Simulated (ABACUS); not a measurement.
## Band-structure run of I

- system: I (Fmmm, 1 atom in the cell)
- method: Kohn-Sham DFT of a periodic cell, TPSS, SG15 ONCV 1.2 PBE, no spin polarisation (ABACUS 3.10.1)

The structure derives from a Materials Project entry. It belongs to a series of runs on one base structure; here: bands on the converged density.

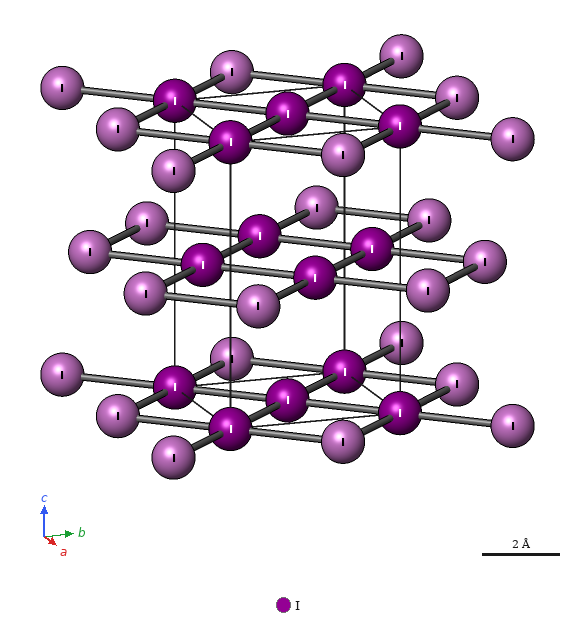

Figure 1. The input geometry (ball-and-stick view of the cell 4 times as large as that of the calculation, set on its symmetry axes, seen slightly off an axis; neighbours outside the cell are drawn fainter). Near neighbours in the crystal (not all of them lie inside the picture): I has 4 I at 3.23 Å.

**Input**
```
INPUT_PARAMETERS
suffix              I
calculation         nscf
basis_type          pw
pseudo_dir          ./
symmetry            -1
dft_functional      MGGA_X_TPSS+MGGA_C_TPSS
ecutwfc             82.0
pseudo_rcut         10
nspin               1
nbands              19
ks_solver           dav
smearing_method     fd
smearing_sigma      0.00367493
scf_thr             1e-08
scf_nmax            100
mixing_type         broyden
mixing_beta         0.7
mixing_tau          1
init_chg            file
pw_diag_thr         1e-07
out_band            1
kpar                4
```

**File STRU**
```
ATOMIC_SPECIES
I 126.9045 I_ONCV_PBE-1.2.upf

LATTICE_CONSTANT
1.8897261246

LATTICE_VECTORS
0.0000000000 2.3656004428 3.9098401324
2.1922454667 0.0000000000 3.9098401324
2.1922454667 2.3656004428 0.0000000000

ATOMIC_POSITIONS
Direct

I
0.0
1
0.0000000000 0.0000000000 0.0000000000 1 1 1
```

**File KPT**
```
K_POINTS
18
Line
0.00000000 0.00000000 0.00000000 10 // G
0.50000000 0.00000000 0.50000000 10 // Y
0.50000000 0.11389424 0.61389424 10 // C
0.05041614 0.50000000 0.55041614 10 // D
0.00000000 0.50000000 0.50000000 10 // X
0.00000000 0.00000000 0.00000000 10 // G
0.50000000 0.50000000 0.00000000 10 // Z
0.94958386 0.50000000 0.44958386 10 // D1
0.86227752 0.36227752 0.50000000 10 // H
0.50000000 0.11389424 0.61389424 1 // C
0.50000000 0.88610576 0.38610576 10 // C1
0.50000000 0.50000000 0.00000000 1 // Z
0.00000000 0.50000000 0.50000000 10 // X
0.13772248 0.63772248 0.50000000 1 // H1
0.86227752 0.36227752 0.50000000 10 // H
0.50000000 0.00000000 0.50000000 1 // Y
0.50000000 0.50000000 0.50000000 10 // L
0.00000000 0.00000000 0.00000000 1 // G
```

Hardware: 4 threads of AMD EPYC (Zen 4), 16 GiB of memory available, shared host.

Run as:
```bash
OMP_NUM_THREADS=1 mpirun -np 4 abacus > log
```

**Log**
```
ABACUS v3.10.1

               Atomic-orbital Based Ab-initio Computation at UStc

 ------------------------------------------------------------------------------------

 READING GENERAL INFORMATION
                           global_out_dir = OUT.I/
                           global_in_card = INPUT
                               pseudo_dir = ./
                              orbital_dir =
                                    DSIZE = 4
                                    GSIZE = 1

 READING UNITCELL INFORMATION
                                    ntype = 1
                  lattice constant (Bohr) = 1.88973
              lattice constant (Angstrom) = 1

 READING ATOM TYPE 1
                               atom label = I
                      L=0, number of zeta = 1
                      L=1, number of zeta = 1
                      L=2, number of zeta = 1
             number of atom for this type = 1

                        TOTAL ATOM NUMBER = 1
DIRECT COORDINATES
    atom                   x                   y                   z     mag                  vx                  vy                  vz
taud_I1            0.0000000000        0.0000000000        0.0000000000  0.0000        0.0000000000        0.0000000000        0.0000000000

                          Volume (Bohr^3) = 273.663
                             Volume (A^3) = 40.5526

 Lattice vectors: (Cartesian coordinate: in unit of a_0)
                   +0             +2.3656            +3.90984
             +2.19225                  +0            +3.90984
             +2.19225             +2.3656                  +0
 Reciprocal vectors: (Cartesian coordinate: in unit of 2 pi/a_0)
            -0.228077           +0.211363           +0.127882
            +0.228077           -0.211363           +0.127882
            +0.228077           +0.211363           -0.127882
 The esolver type has been set to : ksdft_pw

                PAO radial cut off (Bohr) = 10

 Read in pseudopotential file is I_ONCV_PBE-1.2.upf
                     pseudopotential type = NC
          exchange-correlation functional = PBE
                 nonlocal core correction = 0
                        valence electrons = 17
                                     lmax = 2
                           number of zeta = 0
                     number of projectors = 6
                           L of projector = 0
                           L of projector = 0
                           L of projector = 1
                           L of projector = 1
                           L of projector = 2
                           L of projector = 2
 XC functional updated to : MGGA_X_TPSS+MGGA_C_TPSS
          exchange-correlation functional = MGGA_X_TPSS+MGGA_C_TPSS
     initial pseudo atomic orbital number = 0

 SETUP THE ELECTRONS NUMBER
             electron number of element I = 17
       total electron number of element I = 17
            AUTOSET number of electrons:  = 17
                           occupied bands = 9
                                   NBANDS = 19
                                   NLOCAL = 9

%%%%%%%%%%%%%%%%%%%%%%%%%%%%%%%%%%%%%%%%%%%%%%%%%%%%%%%%%%%%%%%%%%%%%%%%%%%%%%%%%%%%%%%%%%%%%%%%%%%%%%%%%%
 Warning: the number of valence electrons in pseudopotential > 7 for I: [Kr] 4d10 5s2 5p5
 Pseudopotentials with additional electrons can yield (more) accurate outcomes, but may be less efficient.
 If you're confident that your chosen pseudopotential is appropriate, you can safely ignore this warning.
%%%%%%%%%%%%%%%%%%%%%%%%%%%%%%%%%%%%%%%%%%%%%%%%%%%%%%%%%%%%%%%%%%%%%%%%%%%%%%%%%%%%%%%%%%%%%%%%%%%%%%%%%%

 SETUP THE PLANE WAVE BASIS
 energy cutoff for charge/potential (unit:Ry) = 328
            fft grid for charge/potential = [ 50, 50, 36 ]
                        fft grid division = [ 1, 1, 1 ]
        big fft grid for charge/potential = [ 50, 50, 36 ]
                                     nbxx = 90000
                                     nrxx = 90000

 SETUP PLANE WAVES FOR CHARGE/POTENTIAL
                    number of plane waves = 27469
                         number of sticks = 1271

 PARALLEL PW FOR CHARGE/POTENTIAL
     PROC   COLUMNS(POT)             PW
        1           1271          27469
 --------------- sum -------------------
        1           1271          27469
                            number of |g| = 3712
                                  max |g| = 29.6594
                                  min |g| = 0

----------- Double Check Mixing Parameters Begin ------------
mixing_type: broyden
mixing_beta: 0.7
mixing_gg0: 1
mixing_gg0_min: 0.1
mixing_ndim: 8
----------- Double Check Mixing Parameters End ------------

 SETUP K-POINTS
                                    nspin = 1
                                   nkstot = 135
K-POINTS DIRECT COORDINATES
 KPOINTS    DIRECT_X    DIRECT_Y    DIRECT_Z  WEIGHT
       1  0.00000000  0.00000000  0.00000000  1.0000
       2  0.05000000  0.00000000  0.05000000  1.0000
       3  0.10000000  0.00000000  0.10000000  1.0000
       4  0.15000000  0.00000000  0.15000000  1.0000
       5  0.20000000  0.00000000  0.20000000  1.0000
       6  0.25000000  0.00000000  0.25000000  1.0000
       7  0.30000000  0.00000000  0.30000000  1.0000
       8  0.35000000  0.00000000  0.35000000  1.0000
       9  0.40000000  0.00000000  0.40000000  1.0000
      10  0.45000000  0.00000000  0.45000000  1.0000
      11  0.50000000  0.00000000  0.50000000  1.0000
      12  0.50000000  0.01138942  0.51138942  1.0000
      13  0.50000000  0.02277885  0.52277885  1.0000
      14  0.50000000  0.03416827  0.53416827  1.0000
      15  0.50000000  0.04555770  0.54555770  1.0000
      16  0.50000000  0.05694712  0.55694712  1.0000
      17  0.50000000  0.06833654  0.56833654  1.0000
      18  0.50000000  0.07972597  0.57972597  1.0000
      19  0.50000000  0.09111539  0.59111539  1.0000
      20  0.50000000  0.10250482  0.60250482  1.0000
      21  0.50000000  0.11389424  0.61389424  1.0000
      22  0.45504161  0.15250482  0.60754643  1.0000
      23  0.41008323  0.19111539  0.60119862  1.0000
      24  0.36512484  0.22972597  0.59485081  1.0000
      25  0.32016646  0.26833654  0.58850300  1.0000
      26  0.27520807  0.30694712  0.58215519  1.0000
      27  0.23024968  0.34555770  0.57580738  1.0000
      28  0.18529130  0.38416827  0.56945957  1.0000
      29  0.14033291  0.42277885  0.56311176  1.0000
      30  0.09537453  0.46138942  0.55676395  1.0000
[... 105 further k points ...]

           k-point number in this process = 34
       minimum distributed K point number = 33

[... K-POINTS CARTESIAN COORDINATES: 34 rows ...]

[... K-POINTS DIRECT COORDINATES: 34 rows ...]

 SETUP PLANE WAVES FOR WAVE FUNCTIONS
     energy cutoff for wavefunc (unit:Ry) = 82
              fft grid for wave functions = [ 50, 50, 36 ]
                    number of plane waves = 4375
                         number of sticks = 375

 PARALLEL PW FOR WAVE FUNCTIONS
     PROC   COLUMNS(POT)             PW
        1            375           4375
 --------------- sum -------------------
        1            375           4375

 SETUP NONLOCAL PSEUDOPOTENTIALS IN PLANE WAVE BASIS
 I non-local projectors:
 projector 1 L=0
 projector 2 L=0
 projector 3 L=1
 projector 4 L=1
 projector 5 L=2
 projector 6 L=2
      TOTAL NUMBER OF NONLOCAL PROJECTORS = 18

 Init Non-Local PseudoPotential table :
 Init Non-Local-Pseudopotential done.

                                     npwx = 3444

 -------------------------------------------
 NONSELF-CONSISTENT
 -------------------------------------------
                                 init_chg = file
 try to read charge from file
 Read in the charge density: OUT.I//I-CHARGE-DENSITY.restart
 try to read kinetic energy density from file
 Read in the kinetic energy density: OUT.I//I-TAU-DENSITY.restart

 PW ALGORITHM --------------- ION=   1  ELEC=   1--------------------------------
 k(1/135) Iter steps (avg)=15 threshold=1e-07
 k(2/135) Iter steps (avg)=16 threshold=1e-07
 k(3/135) Iter steps (avg)=21 threshold=1e-07
 k(4/135) Iter steps (avg)=25 threshold=1e-07
 k(5/135) Iter steps (avg)=17 threshold=1e-07
 k(6/135) Iter steps (avg)=16 threshold=1e-07
 k(7/135) Iter steps (avg)=24 threshold=1e-07
 k(8/135) Iter steps (avg)=18 threshold=1e-07
 k(9/135) Iter steps (avg)=18 threshold=1e-07
 k(10/135) Iter steps (avg)=17 threshold=1e-07
 k(11/135) Iter steps (avg)=23 threshold=1e-07
 k(12/135) Iter steps (avg)=25 threshold=1e-07
 k(13/135) Iter steps (avg)=21 threshold=1e-07
 k(14/135) Iter steps (avg)=19 threshold=1e-07
 k(15/135) Iter steps (avg)=19 threshold=1e-07
 k(16/135) Iter steps (avg)=17 threshold=1e-07
 k(17/135) Iter steps (avg)=17 threshold=1e-07
 k(18/135) Iter steps (avg)=16 threshold=1e-07
 k(19/135) Iter steps (avg)=15 threshold=1e-07
 k(20/135) Iter steps (avg)=15 threshold=1e-07
 k(21/135) Iter steps (avg)=16 threshold=1e-07
 k(22/135) Iter steps (avg)=18 threshold=1e-07
 k(23/135) Iter steps (avg)=18 threshold=1e-07
 k(24/135) Iter steps (avg)=18 threshold=1e-07
 k(25/135) Iter steps (avg)=19 threshold=1e-07
 k(26/135) Iter steps (avg)=22 threshold=1e-07
 k(27/135) Iter steps (avg)=20 threshold=1e-07
 k(28/135) Iter steps (avg)=19 threshold=1e-07
 k(29/135) Iter steps (avg)=18 threshold=1e-07
 k(30/135) Iter steps (avg)=16 threshold=1e-07
 k(31/135) Iter steps (avg)=20 threshold=1e-07
 k(32/135) Iter steps (avg)=19 threshold=1e-07
 k(33/135) Iter steps (avg)=17 threshold=1e-07
 k(34/135) Iter steps (avg)=22 threshold=1e-07
[... levels at 34 k points of this process ...]

 Density error is 0.00000000000
                          Error Threshold = 1.00000000000e-07
----------------------------------------------------------
     Energy           Rydberg                 eV
----------------------------------------------------------
 E_KohnSham     -198.4647955936      -2700.2520724786
 E_KS(sigma->0) -198.4644724422      -2700.2476757778
 E_Harris       -198.4647955936      -2700.2520724786
 E_band         -27.1614186717       -369.5500596988
 E_one_elec     -106.3984304950      -1447.6249129891
 E_Hartree      52.3649539337        712.4617490061
 E_xc           -19.3758733496       -263.6222812812
 E_Ewald        -125.0547993798      -1701.4578338127
 E_entropy(-TS) -0.0006463029        -0.0087934017
 E_descf        0.0000000000         0.0000000000
 E_exx          0.0000000000         0.0000000000
 E_Fermi        0.4716685018         6.4173791920
----------------------------------------------------------

 charge density convergence is achieved
 final etot is -2700.2520725 eV
 EFERMI = 6.4173791920 eV

 STATE ENERGY(eV) AND OCCUPATIONS    NSPIN == 1
 1/34 kpoint (Cartesian) = 0.0000 0.0000 0.0000 (3431 pws)
       1       -38.1886      0.0148148
       2       -38.1640      0.0148148
       3       -37.9218      0.0148148
       4       -37.9047      0.0148148
       5       -37.8415      0.0148148
       6       -7.08431      0.0148148
       7        4.94478      0.0148148
       8        7.68360    1.48737e-13
       9        7.98885    3.31936e-16
      10        11.7235    1.20935e-48
      11        14.9059    2.75609e-76
      12        15.4263    8.32577e-81
      13        19.6112        0.00000
      14        19.7709        0.00000
      15        19.9318        0.00000
      16        20.8716        0.00000
      17        25.3776        0.00000
      18        25.5961        0.00000
      19        29.0821        0.00000

 2/34 kpoint (Cartesian) = 0.0000 0.021136 0.0000 (3429 pws)
       1       -38.1875      0.0148148
       2       -38.1643      0.0148148
       3       -37.9220      0.0148148
       4       -37.9048      0.0148148
       5       -37.8411      0.0148148
       6       -7.03560      0.0148148
       7        4.98045      0.0148148
       8        7.48350    8.13662e-12
       9        7.76202    3.09941e-14
      10        11.8140    1.97667e-49
      11        15.2272    4.46361e-79
      12        15.7205    2.31511e-83
      13        18.6769        0.00000
      14        18.8804        0.00000
      15        21.1784        0.00000
      16        21.7277        0.00000
      17        23.2813        0.00000
      18        27.6527        0.00000
      19        29.1617        0.00000

 3/34 kpoint (Cartesian) = 0.0000 0.042273 0.0000 (3435 pws)
       1       -38.1845      0.0148148
       2       -38.1652      0.0148148
       3       -37.9225      0.0148148
       4       -37.9053      0.0148148
       5       -37.8400      0.0148148
       6       -6.89102      0.0148148
       7        5.08456      0.0148148
       8        6.97401    2.16695e-07
       9        7.18874    2.95619e-09
      10        12.0514    1.71385e-51
      11        16.1000    1.17185e-86
      12        16.4959        0.00000
      13        17.6696        0.00000
      14        17.8635        0.00000
      15        21.2231        0.00000
      16        22.6452        0.00000
      17        23.1198        0.00000
      18        29.3704        0.00000
      19        29.3998        0.00000

 4/34 kpoint (Cartesian) = 0.0000 0.063409 0.0000 (3429 pws)
       1       -38.1798      0.0148148
       2       -38.1667      0.0148148
       3       -37.9233      0.0148148
       4       -37.9059      0.0148148
       5       -37.8382      0.0148148
       6       -6.65545      0.0148148
       7        5.24827      0.0148148
       8        6.32009      0.0129628
       9        6.44985     0.00508307
      10        12.3940    1.81409e-54
      11        16.8376        0.00000
      12        16.9285        0.00000
      13        17.3258        0.00000
      14        17.3584        0.00000
      15        19.6474        0.00000
      16        24.2467        0.00000
      17        24.6776        0.00000
      18        28.1759        0.00000
      19        29.7945        0.00000

 5/34 kpoint (Cartesian) = 0.0000 0.084545 0.0000 (3427 pws)
       1       -38.1739      0.0148148
       2       -38.1685      0.0148148
       3       -37.9242      0.0148148
       4       -37.9068      0.0148148
       5       -37.8359      0.0148148
       6       -6.33793      0.0148148
       7        5.45669      0.0148148
       8        5.64333      0.0148148
       9        5.66538      0.0148148
      10        12.8171    3.83100e-58
      11        16.1087    9.83965e-87
      12        16.1976    1.66125e-87
      13        16.7607        0.00000
      14        18.8792        0.00000
      15        19.9211        0.00000
      16        25.8931        0.00000
      17        26.3281        0.00000
      18        26.3629        0.00000
      19        28.4748        0.00000

 6/34 kpoint (Cartesian) = 0.0000 0.10568 0.0000 (3427 pws)
       1       -38.1706      0.0148148
       2       -38.1673      0.0148148
       3       -37.9253      0.0148148
       4       -37.9077      0.0148148
       5       -37.8335      0.0148148
       6       -5.95328      0.0148148
       7        4.89744      0.0148148
       8        5.01291      0.0148148
       9        5.68920      0.0148148
      10        13.2382    8.42553e-62
      11        15.4117    1.11385e-80
      12        15.4992    1.93535e-81
      13        15.7687    8.82729e-84
      14        20.5902        0.00000
      15        21.3243        0.00000
      16        24.3859        0.00000
      17        26.8965        0.00000
      18        27.8413        0.00000
      19        28.1577        0.00000

[... levels at 28 further k points ...]

 --------------------------------------------
 !FINAL_ETOT_IS -2700.252072478647 eV
 --------------------------------------------

 Output bands in file: OUT.I/BANDS_1.dat
```

**Standard output**
```
ABACUS v3.10.1

               Atomic-orbital Based Ab-initio Computation at UStc

 dft_functional readin is: MGGA_X_TPSS+MGGA_C_TPSS
 dft_functional in pseudopot file is: PBE
 Please make sure this is what you need

%%%%%%%%%%%%%%%%%%%%%%%%%%%%%%%%%%%%%%%%%%%%%%%%%%%%%%%%%%%%%%%%%%%%%%%%%%%%%%%%%%%%%%%%%%%%%%%%%%%%%%%%%
 Warning: the number of valence electrons in pseudopotential > 7 for I: [Kr] 4d10 5s2 5p5
 Pseudopotentials with additional electrons can yield (more) accurate outcomes, but may be less efficient.
 If you're confident that your chosen pseudopotential is appropriate, you can safely ignore this warning.
%%%%%%%%%%%%%%%%%%%%%%%%%%%%%%%%%%%%%%%%%%%%%%%%%%%%%%%%%%%%%%%%%%%%%%%%%%%%%%%%%%%%%%%%%%%%%%%%%%%%%%%%%

 UNIFORM GRID DIM        : 50 * 50 * 36
 UNIFORM GRID DIM(BIG)   : 50 * 50 * 36
func,idMGGA_X_TPSS 202
func,idMGGA_C_TPSS 231
 ---------------------------------------------------------
 ---------------------------------------------------------
 SPIN    KPOINTS         PROCESSORS  THREADS
 1       135             4           4
 ---------------------------------------------------------
 Use plane wave basis
 ---------------------------------------------------------
 ELEMENT NATOM       XC
 I       1
 ---------------------------------------------------------
 Initial plane wave basis and FFT box
 ---------------------------------------------------------
 -------------------------------------------
 NONSELF-CONSISTENT :
 -------------------------------------------
 START CHARGE      : file
 ITER       ETOT/eV          EDIFF/eV         DRHO         DKIN     TIME/s
 DA1     -2.70025207e+03   0.00000000e+00   0.0000e+00   0.0000e+00  39.88
```

**Key numbers**

| quantity | value |
| --- | --- |
| outcome | converged |
| space group (tolerance 0.01 Å) | Fmmm (69) |
| electrons treated | 17 |
| Fermi energy of the self-consistent step | 6.613 eV |
| wall time | 41 s (CPU time 2.7 min) |
| peak memory | 0.48 GiB |

**Notes**

The cell holds an odd number of electrons but the run has no spin polarisation, so it comes out as a metal.
